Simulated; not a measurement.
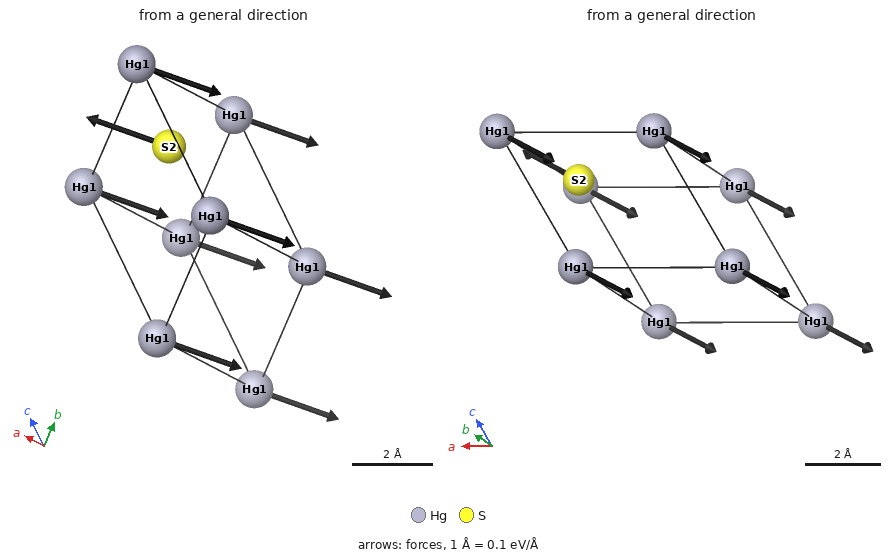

Spheres-only drawing of the structure, looking from two general directions. The lines enclose the simulation cell; boundary atoms appear with their images. The arrows are the computed forces on the atoms.

System: HgS. The calculation: DFT PBE, spin-orbit coupling, plane waves, PAW, with a cutoff energy of 420 eV, a 10×10×10 k-point mesh, Gaussian smearing of 0.05 eV, no moments seeded, so the run stays non-magnetic, spinor wavefunctions.

**Is this an equilibrium geometry?**

No. The atoms still feel forces of up to about 0.18 eV/Å, above a usual threshold of 0.01 to 0.03 eV/Å.

**Identify the atom with the maximum force.**

Hg1 and S2, about 0.18 eV/Å.

Starting structure: a structure as deposited in the Crystallography Open Database. The cell was then strained or its atoms displaced on purpose. It went into a calculation with the program.

Run time: the PBE single point with spin-orbit coupling behind this (2 atoms in its input) needed 19 s of wall time on 4 threads of Arm Neoverse V2, with a peak memory of 0.81 GiB. The host was shared with other jobs. The program was a development build.
